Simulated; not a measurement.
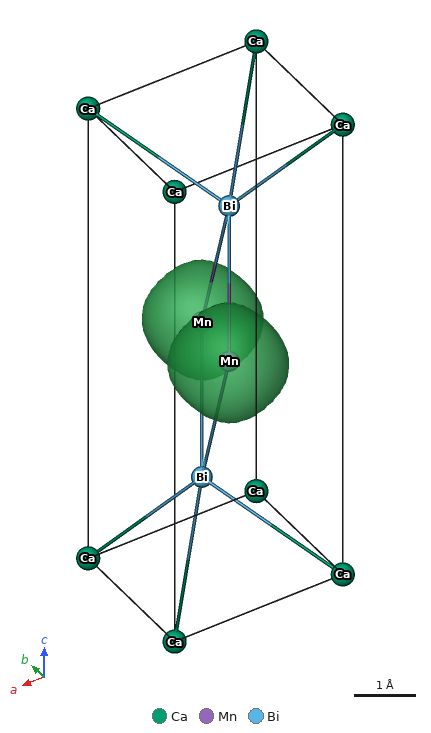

*CaMn2Bi2. Isosurface of the spin density at +0.15 e/Å³ (green), seen at an oblique angle. Sticks mark near contacts.*

Space group P-3m1; a structure from a database of computed crystals, not necessarily the ambient phase; changed on purpose from its base cell (volume × 0.94, shape and atoms relaxed); the SCF solution may not be the lowest one; the program warned that another magnetic order may lie lower; spin-polarised.

Computed with an electronic-structure code, DFT PBEsol, scalar-relativistic, plane waves, PAW.

In a PAW calculation such maps are meaningful between the atoms, not at the nuclei.

```
CELL_PARAMETERS angstrom
4.25090 0.00000 0.00000
-2.12545 3.68138 0.00000
0.00000 0.00000 7.85411
ATOMIC_POSITIONS crystal
Ca 0.00000 0.00000 0.00000
Mn 0.66667 0.33333 0.59988
Mn 0.33333 0.66667 0.40012
Bi 0.66667 0.33333 0.25449
Bi 0.33333 0.66667 0.74551
```

Where is the spin, and how is it ordered?

The spin density sits on Mn: +3.4 μB (×2) in one cell of 5 atoms, with smaller moments on other sites: Bi (up to −0.06 μB): parallel moments (a ferromagnetic arrangement) in this solution. The cell of the calculation (5 atoms) carries 7.0 μB of net spin moment.

A run of the PBEsol fixed-volume relaxation behind this (5 atoms in its input) took 1.8 min on 2 threads of Intel Xeon 6975P-C (Granite Rapids), with a peak memory of 1.1 GiB. Launch command: `dft run input.yaml --threads 2 --pin off --max-ram 5120MiB --backend cpu --events-out ev --progress --plain --runs-dir out`. The host was shared with other jobs. The program was a development build.
